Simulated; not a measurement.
System: Ti, space group Fm-3m (No. 225).

Input file:
```
crystal:
  lattice:
    - [0.0, 2.0737347315, 2.0737347315]
    - [2.0737347315, 0.0, 2.0737347315]
    - [2.0737347315, 2.0737347315, 0.0]
  atoms:
    - { symbol: Ti, position: [0.0, 0.0, 0.0] }
basis:
  ecutwfc: 420
kpoints:
  mp_grid: { grid: [20, 20, 20] }
hamiltonian:
  xc: pbe
scf:
  occupations: { method: fermi_dirac, width: 0.15 }
output:
  eigenvalues: true
phonons:
  method: dfpt
  eigenvectors: true
  qmesh: [2, 2, 2]
  temperatures: { t_max: 1000, t_step: 100 }
  qpath:
    path:
      - [[0.0, 0.0, 0.0], [0.5, 0.0, 0.5], [0.625, 0.25, 0.625]]
      - [[0.375, 0.375, 0.75], [0.0, 0.0, 0.0], [0.5, 0.5, 0.5], [0.5, 0.25, 0.75], [0.5, 0.0, 0.5]]
    npoints: 8
```

Launched with:
```bash
dft run input.yaml --threads 1 --pin off --max-ram 3072MiB --backend cpu --events-out ev --progress --plain --runs-dir out
```

Calculation: harmonic phonon frequencies at the irreducible points of a q mesh with atoms at rest in the given cell, q in fractions of the reciprocal cell vectors, no long-range term at q = 0, imaginary frequencies are negative, the first points where there are many; plane waves with PAW datasets. Level: PBE, no spin polarisation.

```
                            setting            value
                        wave cutoff           420 eV
                             k mesh         20×20×20
                        occupations      Fermi–Dirac
                     smearing width          0.15 eV
volume relative to the relaxed cell             1.02
                      phonon method  linear response
                             q mesh            2×2×2
```

Predict the phonon frequencies at several wave vectors (in fractions of the reciprocal vectors of the given cell).

No frequency is imaginary, so the structure is stable to these displacements at the wave vectors computed. The highest mode among the wave vectors computed lies at 194.8 cm⁻¹, at (0 −0.5 −0.5).

```json
{"at": "(0 0 0)", "frequency (cm⁻¹)": "0.0"}
{"at": "(0 0 0)", "frequency (cm⁻¹)": "0.0"}
{"at": "(0 0 0)", "frequency (cm⁻¹)": "0.0"}
{"at": "(0 0 -0.5)", "frequency (cm⁻¹)": "95.2"}
{"at": "(0 0 -0.5)", "frequency (cm⁻¹)": "95.2"}
{"at": "(0 0 -0.5)", "frequency (cm⁻¹)": "166.9"}
{"at": "(0 -0.5 -0.5)", "frequency (cm⁻¹)": "181.7"}
{"at": "(0 -0.5 -0.5)", "frequency (cm⁻¹)": "181.7"}
{"at": "(0 -0.5 -0.5)", "frequency (cm⁻¹)": "194.8"}
```

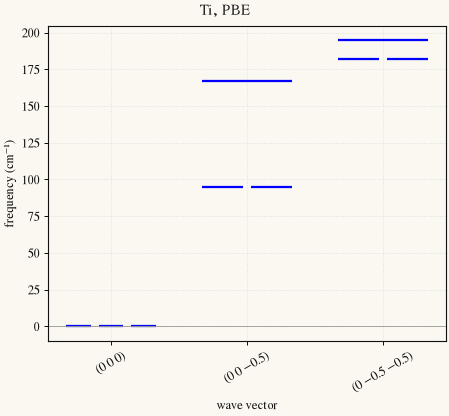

Imaginary frequencies are drawn as negative.

Caveats: metal sensitive to the k mesh.

The PBE phonon run behind this took 91 s on one thread of Intel Xeon Platinum 8259CL (Skylake/Cascade Lake), with a peak memory of 1.2 GiB. The host was shared with other jobs. The program was a development build.
